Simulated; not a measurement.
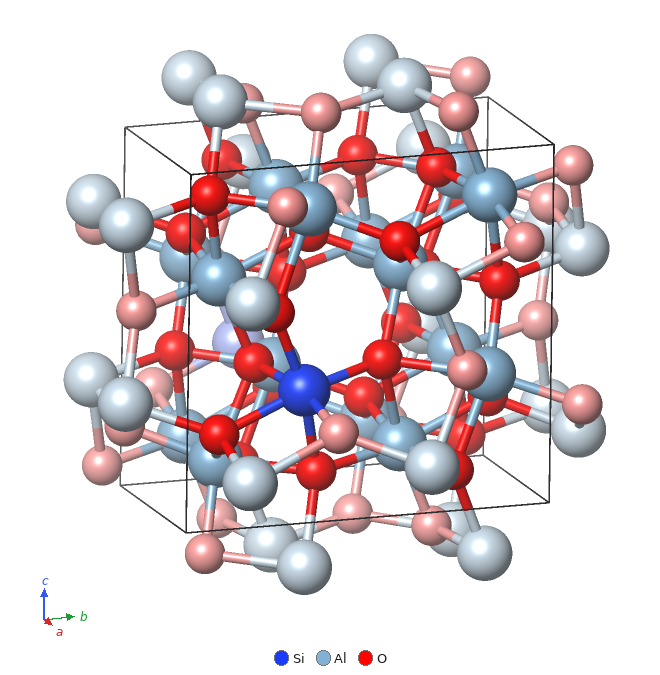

Shown here is a ball-and-stick view of the crystal, taken slightly off an axis. Thin lines show the simulation cell, with boundary atoms drawn in all their periodic places. The bonded neighbours beyond the faces are included, in fainter colours.

- Formula: Al$_{15}$SiO$_{24}$.
- The symmetry is that of R3 (No. 146), on a rhombohedral (trigonal R) lattice.
- It has 40 atoms to the cell (15 Al, 1 Si, 24 O).
- Each Si is bonded to six O in a distorted octahedral arrangement. Al is coordinated by six O.
- Coordination numbers from the bonds drawn: O 4.
- The bonds build a three-dimensional framework.

Source of the structure: a structure listed in the Materials Project, repeated into a supercell with a point defect put in. The atoms were relaxed in a fixed cell with DFT PBE, scalar-relativistic, plane waves, PAW.

Timing: the PBE relaxation behind this (40 atoms in its input) took 20 s on 8 threads of Arm Neoverse V1, with a peak memory of 0.69 GiB. The host was shared, so the time is rough. The program was a development build.
